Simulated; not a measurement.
# Calculations on MgSe and related structures

Part 1: Relaxation

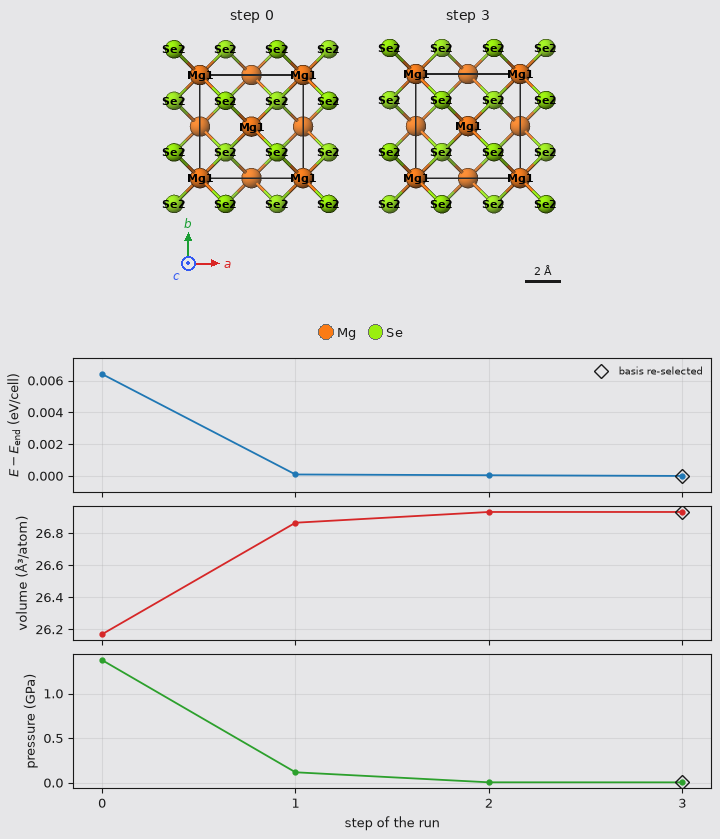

First and last geometry of a relaxation of solid MgSe (set up in F-43m), with the history of the run. The picture is a ball-and-stick view of the conventional cell (4 times the calculation's cell), seen along the c axis. Lengths and directions refer to the drawn axes.

Level of theory: DFT PBE, scalar-relativistic, plane waves, PAW.

The input:
```yaml
crystal:
  lattice:
    - [0.0, 2.9689276942, 2.9689276942]
    - [2.9689276942, 0.0, 2.9689276942]
    - [2.9689276942, 2.9689276942, 0.0]
  atoms:
    - { symbol: Mg, position: [0.0, 0.0, 0.0] }
    - { symbol: Se, position: [0.25, 0.25, 0.25] }
basis:
  ecutwfc: 420
kpoints:
  mp_grid: { grid: [8, 8, 8] }
hamiltonian:
  xc: pbe
scf:
  occupations: { method: gaussian, width: 0.02 }
output:
  forces: true
  stress: true
  eigenvalues: true
relax:
  adjacent_minimum: "off"
  f_tol: 0.005
  max_steps: 80
  cell: { stress_tol: 0.05 }
```

Run as
```bash
dft run input.yaml --threads 4 --pin off --max-ram 9216MiB --backend cpu --events-out ev --progress --plain --runs-dir out
```

Read the history and describe the run.

Answer. It converged. Over 2 accepted moves (3 points after the start) the energy falls by 6.4 meV per cell of the calculation. All forces vanish by symmetry, so only the cell relaxes. Pressure: 1.38 GPa at the start and 0.00 GPa at the end. At 1 point the geometry stayed and the basis and grid were re-selected for the new cell (energy shift of less than 0.05 meV per cell of the calculation at most each time). The atoms keep their places relative to the cell (all moves are under 0.005 Å). Cell: a = b = c 5.938 → 5.995 Å (+1.0 %). Volume +2.9 %. Among the contacts that change: Mg1–Se2 2.571 → 2.596 Å. The space group stays F-43m (No. 216).

```csv
step,"E − E(0), meV/atom","pressure, GPa","volume, Å³/atom",note
0,0.00,1.38,26.170,
1,-3.16,0.12,26.865,
2,-3.18,0.01,26.933,
3,-3.21,0.00,26.933,"same geometry, new basis"
```

Part 2: Relaxation

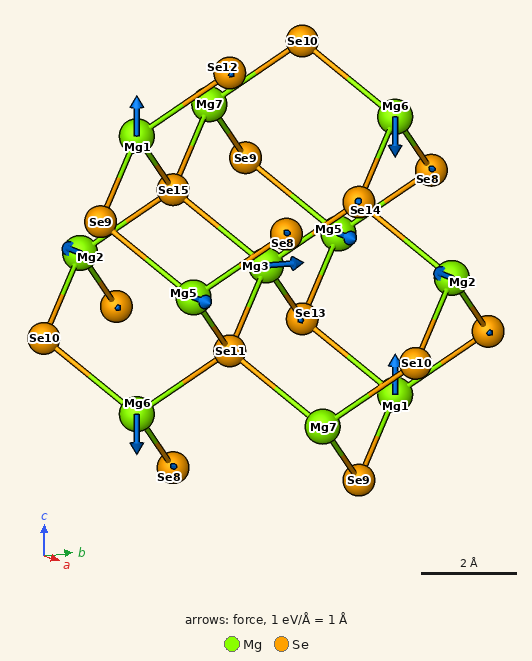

Starting geometry of a defect cell of composition Mg7Se8 (cell charge −2) with the computed forces as blue arrows. Style: ball-and-stick. Shown: the atoms within 5.0 Å of the atom that moves most (axes of the conventional cell (4 times the calculation's cell)), slightly off an axis. Lengths and directions refer to the drawn axes.

Case: Mg vacancy, atoms relaxed.

Computed with DFT PBE, scalar-relativistic, plane waves, PAW. (plane-wave cutoff 420 eV; k-point mesh 4 × 4 × 4; occupations gaussian; smearing width 0.05 eV; no spin polarisation; atoms relaxed in a fixed cell; force threshold 0.02 eV/Å; at most 50 steps)

Question: What follows when this structure is relaxed?

Answer: It isn't relaxed: the largest force vector, on Mg atoms, is 0.90 eV/Å. The atoms end up moving mostly along the starting forces (cosine between the two patterns 0.95). The energy falls by 0.399 eV per cell of the calculation in 3 geometry steps. The largest force component goes from 0.9 to 0.0017 eV/Å. The largest moves, 0.14 Å, are those of Mg1, Mg2, Mg3, Mg4, Mg5 and Mg6. Mg3 goes along +b. Largest moves by element: Mg 0.14 Å, Se 0.08 Å. The cell stays as it was. Among the contacts that change: Mg1–Se15 2.596 → 2.676 Å, Mg1–Se12 2.596 → 2.549 Å, Mg7–Se10 2.596 → 2.611 Å. Bond angles that change, for instance: Se13–Mg3–Se14 109.5° → 118.1°, Se11–Mg3–Se15 109.5° → 103.9°, Mg2–Se14–Mg3 109.5° → 104.8°.

Limits of the set-up: the periodic images lie only 8.5 Å apart, so the values are limited by the cell's size; the cell is charged, on a uniform background, and energies carry no finite-size correction.

Part 3: Vacancy jump

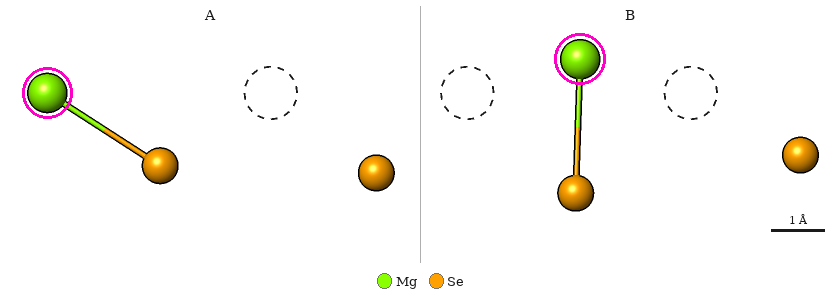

A vacancy jump of magnesium in MgSe (F-43m phase), in a cell of charge −2 (on a uniform background) with 15 atoms, whose images lie 8.5 Å apart. One frame is the relaxed vacancy; in the other the neighbouring Mg atom (ringed) was set half-way along its jump of 4.24 Å and all atoms were relaxed in the symmetry of that start. Dashed circles mark empty sites. Style: ball-and-stick. Shown: the slice 3.8 Å thick through the jump, out to 4.5 Å from its middle, across the jump.

Method: DFT PBE, scalar-relativistic, plane waves, PAW. Set-up: plane-wave cutoff 420 eV; k-point mesh 4 × 4 × 4; occupations gaussian; smearing width 0.05 eV; no spin polarisation; atoms relaxed in a fixed cell; force threshold 0.02 eV/Å.

**Which frame is the half-way one, and how far apart are the two in energy?**

Frame B is the half-way start after relaxation. It lies 1.11 eV above the relaxed vacancy. The atom stays half-way, bowed 0.56 Å off the straight line. The symmetry of the start was kept and can hold it there, so for a path with one hump at the middle this is the barrier or an upper bound to it. There it has 5 Se as nearest neighbours, the closest at 2.54 Å. The gap on the mesh is 1.91 eV with the relaxed vacancy and 0.57 eV half-way.

Limits of the set-up: the periodic images lie only 8.5 Å apart, so the values are limited by the cell's size; the cell is charged, on a uniform background, and energies carry no finite-size correction.

Timing: of two of the runs behind this (PBE relaxation; inputs of 15 atoms), the shorter took 55 s of wall time and the longer 3.9 min, on 4 threads of Arm Neoverse V1. The hosts were shared, and the program was a development build.
